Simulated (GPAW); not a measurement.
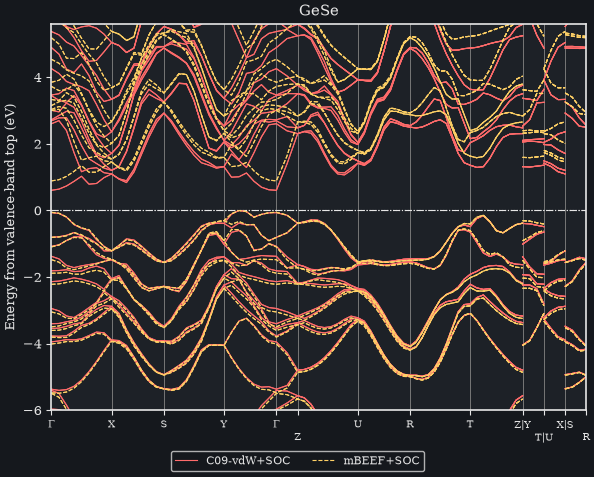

Band structures of GeSe, space group Pnma, 8 atoms in the cell (a = 10.79 Å, b = 3.82 Å, c = 4.38 Å, α = 90.00°, β = 90.00°, γ = 90.00°), by two methods on the same cell. Each is counted from its own valence-band top.

How do the methods compare?

C09-vdW+SOC gives a gap of 0.61 eV along the path and mBEEF+SOC gives a gap of 0.89 eV along the path. Over the top 3 filled bands the two differ by 0.02 eV on average.

Settings. C09-vdW+SOC: GPAW PAW data sets (gpaw-data 1.2.1), spin-orbit coupling, no magnetisation, 2×4×4 k mesh, 600 eV cutoff, Fermi-Dirac smearing of 0.05 eV (GPAW 26.7.0). mBEEF+SOC: GPAW PAW data sets (gpaw-data 1.2.1), spin-orbit coupling, no magnetisation, 2×4×4 k mesh, 600 eV cutoff, Fermi-Dirac smearing of 0.05 eV (GPAW).

In reduced coordinates of the cell that was run, X is (0, 0.5, 0), S is (0, 0.5, 0.5), Y is (0, 0, 0.5), Z is (0.5, 0, 0), U is (0.5, 0.5, 0), R is (0.5, 0.5, 0.5) and T is (0.5, 0, 0.5). Bands are joined in order of energy. The k mesh is coarse. Spin-orbit coupling was added after a scalar SCF, so levels and gaps hold it while energy, forces, pressure and moments don't. This program's spin-orbit splittings come out too wide for heavy elements. The PAW data sets were made with another functional. LDA, GGA and most meta-GGA functionals understate gaps.

Wall time of the runs with 8 atoms in the input: C09-vdW band structure, 4.5 min on one thread of Intel Xeon 6975P-C (Granite Rapids); mBEEF band structure, 5.8 min on one thread of AMD EPYC 9R45 (Zen 5). Each time covers all that its run computed. The hosts were shared with other jobs, which can slow a run.
